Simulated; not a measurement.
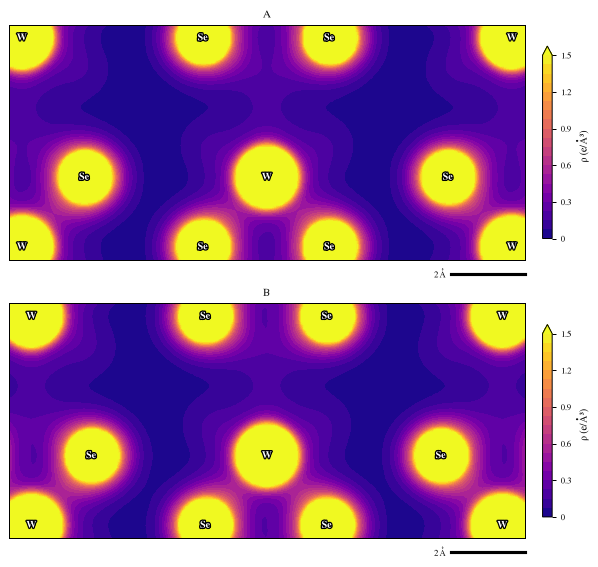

WSe₂. The valence electron density of two cells that differ in size and shape, on the (110) plane of each (indices in the axes of the calculation cell), at one length scale and on one colour scale; one has 20.1 and the other 20.9 Å³ an atom.

Theory: DFT, PBE, PAW with the program's default frozen-core files, scalar-relativistic.

The larger cell:

```cif
data_structure
_symmetry_space_group_name_H-M 'P 1'
_symmetry_Int_Tables_number 1
_cell_length_a 3.2900
_cell_length_b 3.2900
_cell_length_c 13.3591
_cell_angle_alpha 90.000
_cell_angle_beta 90.000
_cell_angle_gamma 120.000
_cell_volume 125.23
loop_
_atom_site_label
_atom_site_type_symbol
_atom_site_fract_x
_atom_site_fract_y
_atom_site_fract_z
_atom_site_occupancy
W1 W 0.33333 0.66667 0.25000 1
W2 W 0.66667 0.33333 0.75000 1
Se1 Se 0.33333 0.66667 0.62100 1
Se2 Se 0.66667 0.33333 0.12100 1
Se3 Se 0.33333 0.66667 0.87900 1
Se4 Se 0.66667 0.33333 0.37900 1
```

The smaller cell: a = 3.290 Å, b = 3.290 Å, c = 12.840 Å, α = 90.00°, β = 90.00°, γ = 120.00°.

> Which is the denser cell? Describe the effect of the change.

Panel B is the smaller cell, by 4 % in volume. From the larger cell to the smaller, the shortest W–Se contact goes from 2.56 to 2.52 Å, and the density at its midpoint from 0.52 to 0.56 e/Å³; the pressure goes from −0.8 to 5 GPa.

Cost: of two timed runs behind this (inputs of 6 atoms), the shorter took 8.7 s of wall time and the longer 9.5 s, on 2 threads of Arm Neoverse V1 or Arm Neoverse V2. Launch command: `dft run input.yaml --threads 2 --pin off --max-ram 6144MiB --backend cpu --events-out ev --progress --plain --runs-dir out`. The hosts were shared, and the program was a development build.
